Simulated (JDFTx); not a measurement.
# HfS2: 7 runs along one coordinate

System: HfS2 (P-3m1, 3 atoms in the cell).
Method: Kohn-Sham DFT of a periodic cell, PBEsol, PseudoDojo-SR-PBEsol-0.4.1-standard, no spin polarisation (JDFTx 1.7.0 (patched build)).

The 7 runs differ only in the geometry, by an even scaling of the cell at fixed fractional positions. The structure derives from a Materials Project entry.

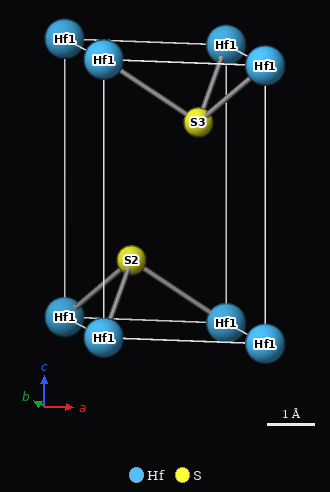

Figure 1. The structure of run 4 (ball-and-stick view of the cell of the calculation, seen slightly off an axis; atoms are numbered from 1 in the order of the input). An atom can appear more than once, as a periodic image.

**Input of run 4**
```
lattice \
    6.8779684858    -3.4389842429     0.0000000000 \
    0.0000000000     5.9564954351     0.0000000000 \
    0.0000000000     0.0000000000    11.4433545989
coords-type Lattice
ion Hf     0.0000000000     0.0000000000     0.0000000000 1
ion S      0.3333333333     0.6666666667     0.2360479500 1
ion S      0.6666666667     0.3333333333     0.7639520500 1

ion-species pseudo/Hf.upf
ion-species pseudo/S.upf
elec-cutoff 29 232
elec-ex-corr gga-PBEsol
kpoint-folding 8 8 5
elec-smearing Fermi 0.0018374661
elec-n-bands 18
electronic-SCF nIterations 100 energyDiffThreshold 1e-09
electronic-minimize nIterations 30 energyDiffThreshold 1e-7
forces-output-coords Cartesian

dump-name run.$VAR
dump End Ecomponents EigStats BandEigs Kpoints Forces Stress
```

Command:
```bash
jdftx -c 1 -i HfS2.in -o HfS2.out
```

Run 3 differs from it as follows:
```diff
-    6.8779684858    -3.4389842429     0.0000000000 \
-    0.0000000000     5.9564954351     0.0000000000 \
-    0.0000000000     0.0000000000    11.4433545989
+    6.8318062326    -3.4159031163     0.0000000000 \
+    0.0000000000     5.9165177511     0.0000000000 \
+    0.0000000000     0.0000000000    11.3665512472
```

**Results, with one run withheld**

| run | volume per atom (Å³) | free energy per atom, from the lowest run given (meV) | pressure (GPa) | gap on the mesh (eV) |
| --- | --- | --- | --- | --- |
| 1 | 21.768 | 12.28 | 4.77 | 1.07 |
| 2 | 22.231 | 1.92 | 2.42 | 1.09 |
| 3 | 22.694 | ? | ? | ? |
| 4 | 23.157 | 0.00 | −1.63 | 1.14 |
| 5 | 23.620 | 7.24 | −3.36 | 1.16 |
| 6 | 24.084 | 19.23 | −4.92 | 1.18 |
| 7 | 24.547 | 35.52 | −6.33 | 1.19 |

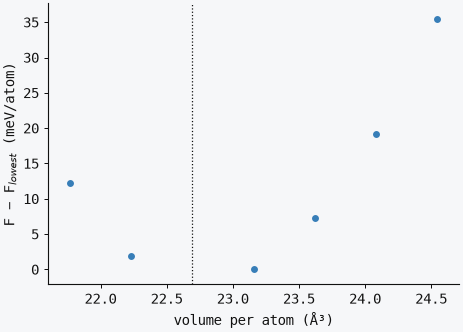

Figure 2. Free energy per atom of the runs given; the dotted line marks run 3.

Fit the runs given and predict run 3.

A cubic polynomial in V^(−2/3) (the Birch–Murnaghan form), fitted to the 6 runs given, misses them by at most 0.01 meV per atom. With x = V^(−2/3) − 0.12294 Å⁻², it reads F = 0.44359 − 3150.9 x + 1.0063e+06 x² + 3.3569e+05 x³ (meV per atom). At run 3 it gives −1.96 meV per atom, and the run itself gives −1.96. The slope of the fit gives a pressure −dF/dV of 0.30 GPa there, and the run prints 0.29 GPa. The fit has its minimum at 22.763 Å³ per atom, where V d²F/dV² gives 97.7 GPa. Cell shape and fractional positions are held, so this is the stiffness under even scaling; the relaxed bulk modulus wasn't computed and can be far lower in a crystal of layers, chains or molecules like this one. The gap on the mesh goes, without turning, from 1.07 eV in run 1 to 1.19 eV in run 7; run 3 has 1.12 eV. These are gaps of this functional on this mesh, which can miss the band edges; they aren't the measured gap.

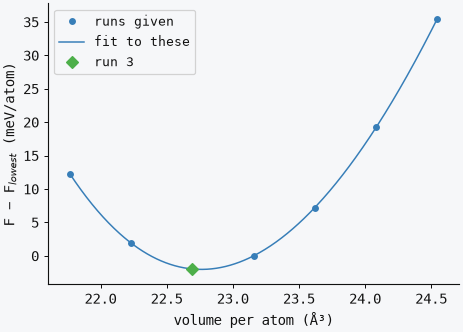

Figure 3. The fit and the withheld run.

**Some lines of the output (run 3)**
```
[...]
unit cell volume = 459.442
     Etot =      -70.8205679714679803
        F =      -70.8205680092398353
	HOMO-LUMO gap: +0.041114
	Optical gap  : +0.067965 at state 9 ( [ +0.000000 +0.250000 +0.200000 ] spin 0 )
```

Notes: Spin–orbit coupling is left out, which matters for Hf.

Run times: 7 timed runs behind this (PBEsol equation of state; inputs of 3 atoms) needed 2.2 to 2.5 min of wall time each (median 2.2 min), on one thread of Arm Neoverse V2. The hosts were shared with other jobs, which can slow a run.
